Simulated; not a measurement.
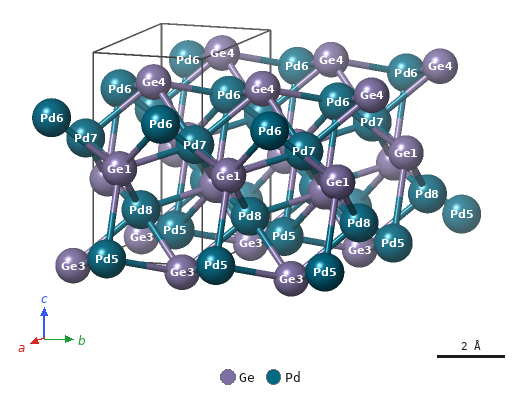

This is the input geometry for a relaxation of a crystal of GePd (built on the database_62 type) (coarse preliminary run). The picture is a ball-and-stick view of the cell of the calculation, repeated 2 × 3 × 1 with one cell outlined, seen slightly off an axis.

Case: structure reported for this formula (Pnma, No. 62).

Level of theory: DFT PBE, scalar-relativistic, plane waves, PAW.

Input
```yaml
crystal:
  lattice:
    - [5.782, 0.0, 0.0]
    - [0.0, 3.481, 0.0]
    - [0.0, 0.0, 6.259]
  atoms:
    - { symbol: Ge, position: [0.81, 0.75, 0.575] }
    - { symbol: Ge, position: [0.19, 0.25, 0.425] }
    - { symbol: Ge, position: [0.69, 0.25, 0.075] }
    - { symbol: Ge, position: [0.31, 0.75, 0.925] }
    - { symbol: Pd, position: [0.995, 0.75, 0.166] }
    - { symbol: Pd, position: [0.005, 0.25, 0.834] }
    - { symbol: Pd, position: [0.505, 0.25, 0.666] }
    - { symbol: Pd, position: [0.495, 0.75, 0.334] }
basis:
  ecutwfc: 420
kpoints:
  mp_grid: { grid: [4, 6, 4] }
hamiltonian:
  xc: pbe
scf:
  occupations: { method: gaussian, width: 0.1 }
  lower_state_search: "off"
output:
  forces: true
  stress: true
  eigenvalues: true
relax:
  adjacent_minimum: "off"
  f_tol: 0.04
  max_steps: 70
  cell: { stress_tol: 0.4 }
```

Launched with:
```bash
dft run input.yaml --threads 1 --pin off --max-ram 2560MiB --backend cpu --events-out ev --progress --plain --runs-dir out
```

Question: Predict the outcome.

Answer: The largest moves relative to the cell, 0.15 Å, are those of Pd5, Pd6, Pd7 and Pd8. Pd5 goes along +c. By element the largest moves are Pd 0.15 Å, Ge 0.03 Å. The volume changes by +5.0 %, with a 5.782 → 5.854 Å (+1.2 %), b 3.481 → 3.571 Å (+2.6 %), c 6.259 → 6.330 Å (+1.1 %). Among the contacts that change: Pd5–Pd6 2.711 → 3.000 Å, Ge1–Pd8 2.365 → 2.520 Å, Ge1–Pd7 2.542 → 2.646 Å, Ge1–Pd5 2.774 → 2.672 Å. Bond angles that change, for instance: Ge1–Pd6–Ge1 82.8° → 88.3°, Pd8–Ge3–Pd8 82.8° → 88.3°, Ge1–Pd6–Ge4 152.6° → 157.1°. The space group stays Pnma (No. 62). The energy falls by 111 meV per atom in 3 accepted moves (4 points after the start). The largest force component goes from 2.4 to 0.014 eV/Å. The pressure goes from 10.43 to 0.13 GPa. At 1 point the geometry stayed and the basis and grid were re-selected for the new cell (energy shift of 0.3 meV per atom at most each time). The run took 2.1 min on 1 thread of Intel(R) Xeon(R) Platinum 8259CL CPU @ 2.50GHz (Skylake/Cascade Lake), on a shared host, peak memory 0.63 GiB.

The end point in the same view:

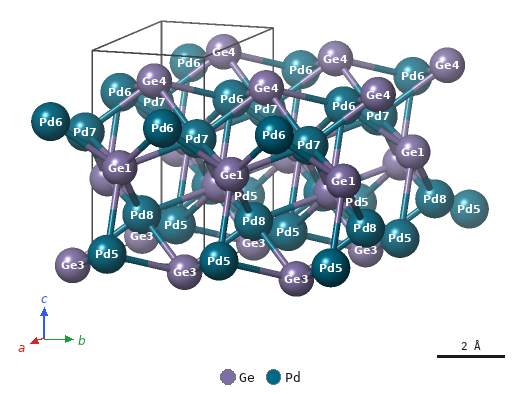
